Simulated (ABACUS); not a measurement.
**Single-point calculation at one volume of an equation of state, with input and output: ZrSe2 (part 1 of 3)**

ZrSe2 (3 atoms in the cell), computed with Kohn-Sham DFT of a periodic cell, PBE, spin-orbit coupling, PseudoDojo NC FR 0.4 PBE standard, no spin polarisation (ABACUS 3.10.1).

The structure derives from an entry of the Crystallography Open Database. It belongs to a series of runs on one base structure; here: volume scaled by 0.98.

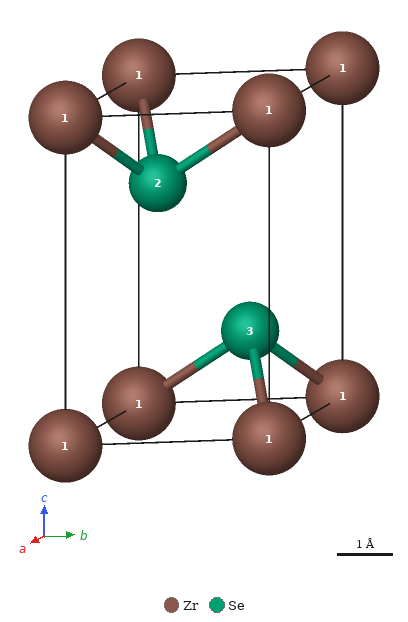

Figure 1. The structure (ball-and-stick view of the cell of the calculation, seen slightly off an axis; atoms are numbered from 1 in the order of the input).

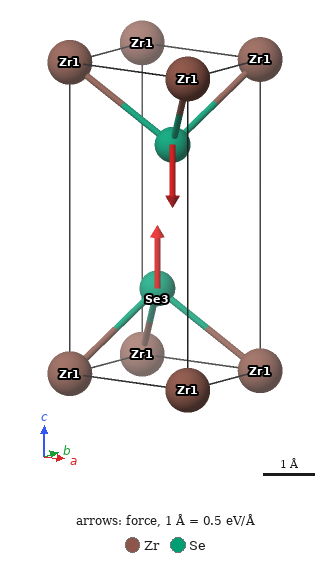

Figure 2. Forces on the atoms as red arrows (ball-and-stick view of the cell of the calculation, seen slightly off an axis; atoms are numbered from 1 in the order of the input). The largest act on Se2, Se3 (0.63 eV/Å). The geometry is not a stationary point of this energy.

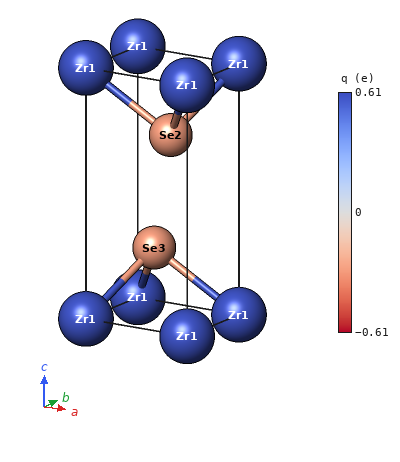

Figure 3. Mulliken charges, as the colour of each atom (ball-and-stick view of the cell of the calculation, seen slightly off an axis; atoms are numbered from 1 in the order of the input). By element: Zr +0.58 and Se −0.29 e.

These pictures come from the run below.

Input file
```python
"""ABACUS run from a structure file: ASE reads it, the script writes STRU, KPT and INPUT."""
import re
import subprocess
from ase.io import read
from ase.units import Bohr

atoms = read("POSCAR")
atoms = atoms[(-atoms.numbers).argsort(kind="stable")]  # ABACUS lists atoms element by element
pseudo = {'Zr': 'Zr.upf', 'Se': 'Se.upf'}
orbital = {'Zr': 'Zr_confined-atom_8au_3s2p2d1f.orb', 'Se': 'Se_confined-atom_7au_2s2p2d.orb'}
magmoms = None
kmesh = [5, 5, 3]
params = {
    'suffix': 'ZrSe2',
    'calculation': 'scf',
    'basis_type': 'lcao',
    'pseudo_dir': './',
    'orbital_dir': './',
    'symmetry': 0,
    'dft_functional': 'pbe',
    'ecutwfc': 100,
    'pseudo_rcut': 10,
    'nspin': 4,
    'nbands': 54,
    'ks_solver': 'scalapack_gvx',
    'smearing_method': 'fd',
    'smearing_sigma': 0.00367493,
    'scf_thr': 1e-07,
    'scf_nmax': 100,
    'mixing_type': 'broyden',
    'mixing_beta': 0.4,
    'cal_force': 1,
    'cal_stress': 1,
    'noncolin': 0,
    'lspinorb': 1,
    'out_mul': 1,
}

symbols = atoms.get_chemical_symbols()
elements = list(dict.fromkeys(symbols))
lines = ["ATOMIC_SPECIES"] + [f"{e} {atoms.get_masses()[symbols.index(e)]:.4f} {pseudo[e]}" for e in elements]
if orbital:
    lines += ["", "NUMERICAL_ORBITAL"] + [orbital[e] for e in elements]
lines += ["", "LATTICE_CONSTANT", f"{1 / Bohr:.10f}", "", "LATTICE_VECTORS"]
lines += [" ".join(f"{x:.10f}" for x in v) for v in atoms.cell]
lines += ["", "ATOMIC_POSITIONS", "Direct"]
for e in elements:
    lines += ["", e, "0.0", str(symbols.count(e))]
    for i, p in enumerate(atoms.get_scaled_positions(wrap=False)):
        if symbols[i] == e:
            mag = "" if magmoms is None else " mag " + " ".join(str(x) for x in (magmoms[i] if isinstance(magmoms[i], list) else [magmoms[i]]))
            lines.append(" ".join(f"{x:.10f}" for x in p) + " 1 1 1" + mag)
open("STRU", "w").write("\n".join(lines) + "\n")
open("KPT", "w").write("K_POINTS\n0\nGamma\n%d %d %d 0 0 0\n" % tuple(kmesh))
open("INPUT", "w").write("INPUT_PARAMETERS\n" + "".join(f"{k:<20s}{v}\n" for k, v in params.items()))

done = subprocess.run(['mpirun', '-np', '4', 'abacus'])
if done.returncode:
    raise SystemExit(done.returncode)
log = open("OUT.ZrSe2/running_scf.log").read()
print("final energy (eV):", re.findall(r"FINAL_ETOT_IS (\S+)", log))
```

File POSCAR
```
ZrSe2
1.0
    3.7725092991      0.0000000000      0.0000000000
   -1.8862546495      3.2670888890      0.0000000000
    0.0000000000      0.0000000000      6.1504417008
Zr Se
1 2
Direct
    0.0000000000      0.0000000000      0.0000000000
    0.6666666667      0.3333333333      0.7500000000
    0.3333333333      0.6666666667      0.2500000000
```

File INPUT
```
INPUT_PARAMETERS
suffix              ZrSe2
calculation         scf
basis_type          lcao
pseudo_dir          ./
orbital_dir         ./
symmetry            0
dft_functional      pbe
ecutwfc             100
pseudo_rcut         10
nspin               4
nbands              54
ks_solver           scalapack_gvx
smearing_method     fd
smearing_sigma      0.00367493
scf_thr             1e-07
scf_nmax            100
mixing_type         broyden
mixing_beta         0.4
cal_force           1
cal_stress          1
noncolin            0
lspinorb            1
out_mul             1
```

File STRU
```
ATOMIC_SPECIES
Zr 91.2240 Zr.upf
Se 78.9710 Se.upf

NUMERICAL_ORBITAL
Zr_confined-atom_8au_3s2p2d1f.orb
Se_confined-atom_7au_2s2p2d.orb

LATTICE_CONSTANT
1.8897261258

LATTICE_VECTORS
3.7725092991 0.0000000000 0.0000000000
-1.8862546495 3.2670888890 0.0000000000
0.0000000000 0.0000000000 6.1504417008

ATOMIC_POSITIONS
Direct

Zr
0.0
1
0.0000000000 0.0000000000 0.0000000000 1 1 1

Se
0.0
2
0.6666666667 0.3333333333 0.7500000000 1 1 1
0.3333333333 0.6666666667 0.2500000000 1 1 1
```

File KPT
```
K_POINTS
0
Gamma
5 5 3 0 0 0
```

Launched with:
```bash
OMP_NUM_THREADS=1 python run_abacus.py > log
```

Output
```
ABACUS v3.10.1

               Atomic-orbital Based Ab-initio Computation at UStc

 ------------------------------------------------------------------------------------

 READING GENERAL INFORMATION
                           global_out_dir = OUT.ZrSe2/
                           global_in_card = INPUT
                               pseudo_dir = ./
                              orbital_dir = ./
                                    DSIZE = 4
                                    GSIZE = 1

 READING UNITCELL INFORMATION
                                    ntype = 2
                  lattice constant (Bohr) = 1.88973
              lattice constant (Angstrom) = 1

 READING ATOM TYPE 1
                               atom label = Zr
                      L=0, number of zeta = 3
                      L=1, number of zeta = 2
                      L=2, number of zeta = 2
                      L=3, number of zeta = 1
             number of atom for this type = 1
               magnetization of element 1 = [ 0, 0, 0 ]

 READING ATOM TYPE 2
                               atom label = Se
                      L=0, number of zeta = 2
                      L=1, number of zeta = 2
                      L=2, number of zeta = 2
             number of atom for this type = 2
               magnetization of element 2 = [ 0, 0, 0 ]

                        TOTAL ATOM NUMBER = 3
DIRECT COORDINATES
    atom                   x                   y                   z     mag                  vx                  vy                  vz
taud_Zr1            0.0000000000        0.0000000000        0.0000000000  0.0000        0.0000000000        0.0000000000        0.0000000000
taud_Se1            0.6666666667        0.3333333333        0.7500000000  0.0000        0.0000000000        0.0000000000        0.0000000000
taud_Se2            0.3333333333        0.6666666667        0.2500000000  0.0000        0.0000000000        0.0000000000        0.0000000000

                          Volume (Bohr^3) = 511.557
                             Volume (A^3) = 75.8049

 Lattice vectors: (Cartesian coordinate: in unit of a_0)
             +3.77251                  +0                  +0
             -1.88625            +3.26709                  +0
                   +0                  +0            +6.15044
 Reciprocal vectors: (Cartesian coordinate: in unit of 2 pi/a_0)
            +0.265076           +0.153041                  -0
                   -0           +0.306083                  -0
                   +0                  -0            +0.16259
 The esolver type has been set to : ksdft_lcao

                PAO radial cut off (Bohr) = 10

 Read in pseudopotential file is Zr.upf
                     pseudopotential type = NC
          exchange-correlation functional = PBE
                 nonlocal core correction = 1
                        valence electrons = 12
                                     lmax = 2
                           number of zeta = 6
                     number of projectors = 10
                           L of projector = 0
                           L of projector = 0
                           L of projector = 1
                           L of projector = 1
                           L of projector = 1
                           L of projector = 1
                           L of projector = 2
                           L of projector = 2
                           L of projector = 2
                           L of projector = 2
                PAO radial cut off (Bohr) = 10

 Read in pseudopotential file is Se.upf
                     pseudopotential type = NC
          exchange-correlation functional = PBE
                 nonlocal core correction = 1
                        valence electrons = 16
                                     lmax = 2
                           number of zeta = 5
                     number of projectors = 10
                           L of projector = 0
                           L of projector = 0
                           L of projector = 1
                           L of projector = 1
                           L of projector = 1
                           L of projector = 1
                           L of projector = 2
                           L of projector = 2
                           L of projector = 2
                           L of projector = 2
     initial pseudo atomic orbital number = 56

 SETUP THE ELECTRONS NUMBER
            electron number of element Zr = 12
      total electron number of element Zr = 12
            electron number of element Se = 16
      total electron number of element Se = 32
            AUTOSET number of electrons:  = 44
                           occupied bands = 44
                                   NLOCAL = 124
                                   NBANDS = 54
                                   NBANDS = 54
                                   NLOCAL = 124

%%%%%%%%%%%%%%%%%%%%%%%%%%%%%%%%%%%%%%%%%%%%%%%%%%%%%%%%%%%%%%%%%%%%%%%%%%%%%%%%%%%%%%%%%%%%%%%%%%%%%%%%%%
 Warning: the number of valence electrons in pseudopotential > 4 for Zr: [Kr] 4d2 5s2
 Warning: the number of valence electrons in pseudopotential > 6 for Se: [Ar] 3d10 4s2 4p4
 Pseudopotentials with additional electrons can yield (more) accurate outcomes, but may be less efficient.
 If you're confident that your chosen pseudopotential is appropriate, you can safely ignore this warning.
%%%%%%%%%%%%%%%%%%%%%%%%%%%%%%%%%%%%%%%%%%%%%%%%%%%%%%%%%%%%%%%%%%%%%%%%%%%%%%%%%%%%%%%%%%%%%%%%%%%%%%%%%%

 SETUP THE PLANE WAVE BASIS
 energy cutoff for charge/potential (unit:Ry) = 400
            fft grid for charge/potential = [ 45, 45, 75 ]
                        fft grid division = [ 5, 5, 5 ]
        big fft grid for charge/potential = [ 9, 9, 15 ]
                                     nbxx = 324
                                     nrxx = 40500

 SETUP PLANE WAVES FOR CHARGE/POTENTIAL
                    number of plane waves = 69145
                         number of sticks = 1393

 PARALLEL PW FOR CHARGE/POTENTIAL
     PROC   COLUMNS(POT)             PW
        1            348          17284
        2            348          17284
        3            349          17293
        4            348          17284
 --------------- sum -------------------
        4           1393          69145
                            number of |g| = 2821
                                  max |g| = 36.1682
                                  min |g| = 0.0936867

----------- Double Check Mixing Parameters Begin ------------
mixing_type: broyden
mixing_beta: 0.4
mixing_gg0: 1
mixing_gg0_min: 0.1
mixing_beta_mag: 1.6
mixing_gg0_mag: 0
mixing_ndim: 8
----------- Double Check Mixing Parameters End ------------

 SETUP K-POINTS
                                    nspin = 4
                   Input type of k points = Monkhorst-Pack(Gamma)
                                   nkstot = 75
K-POINTS DIRECT COORDINATES
 KPOINTS    DIRECT_X    DIRECT_Y    DIRECT_Z  WEIGHT
       1  0.00000000  0.00000000  0.00000000  0.0133
       2  0.20000000  0.00000000  0.00000000  0.0133
       3  0.40000000  0.00000000  0.00000000  0.0133
       4  0.60000000  0.00000000  0.00000000  0.0133
       5  0.80000000  0.00000000  0.00000000  0.0133
       6  0.00000000  0.20000000  0.00000000  0.0133
       7  0.20000000  0.20000000  0.00000000  0.0133
       8  0.40000000  0.20000000  0.00000000  0.0133
       9  0.60000000  0.20000000  0.00000000  0.0133
      10  0.80000000  0.20000000  0.00000000  0.0133
      11  0.00000000  0.40000000  0.00000000  0.0133
      12  0.20000000  0.40000000  0.00000000  0.0133
      13  0.40000000  0.40000000  0.00000000  0.0133
      14  0.60000000  0.40000000  0.00000000  0.0133
      15  0.80000000  0.40000000  0.00000000  0.0133
      16  0.00000000  0.60000000  0.00000000  0.0133
      17  0.20000000  0.60000000  0.00000000  0.0133
      18  0.40000000  0.60000000  0.00000000  0.0133
      19  0.60000000  0.60000000  0.00000000  0.0133
      20  0.80000000  0.60000000  0.00000000  0.0133
      21  0.00000000  0.80000000  0.00000000  0.0133
      22  0.20000000  0.80000000  0.00000000  0.0133
      23  0.40000000  0.80000000  0.00000000  0.0133
      24  0.60000000  0.80000000  0.00000000  0.0133
      25  0.80000000  0.80000000  0.00000000  0.0133
      26  0.00000000  0.00000000  0.33333333  0.0133
      27  0.20000000  0.00000000  0.33333333  0.0133
      28  0.40000000  0.00000000  0.33333333  0.0133
      29  0.60000000  0.00000000  0.33333333  0.0133
      30  0.80000000  0.00000000  0.33333333  0.0133
[... 45 further k points ...]

           k-point number in this process = 75
       minimum distributed K point number = 75

[... K-POINTS CARTESIAN COORDINATES: 75 rows ...]

[... K-POINTS DIRECT COORDINATES: 75 rows ...]

 SETUP PLANE WAVES FOR WAVE FUNCTIONS
     energy cutoff for wavefunc (unit:Ry) = 100
              fft grid for wave functions = [ 45, 45, 75 ]
                    number of plane waves = 12961
                         number of sticks = 451

 PARALLEL PW FOR WAVE FUNCTIONS
     PROC   COLUMNS(POT)             PW
        1            113           3243
        2            113           3241
        3            113           3241
        4            112           3236
 --------------- sum -------------------
        4            451          12961

 SET NONLOCAL PSEUDOPOTENTIAL PROJECTORS
 SET NONLOCAL PSEUDOPOTENTIAL PROJECTORS
 max number of nonlocal projetors among all species is 10

 -------------------------------------------
 SELF-CONSISTENT
 -------------------------------------------
```
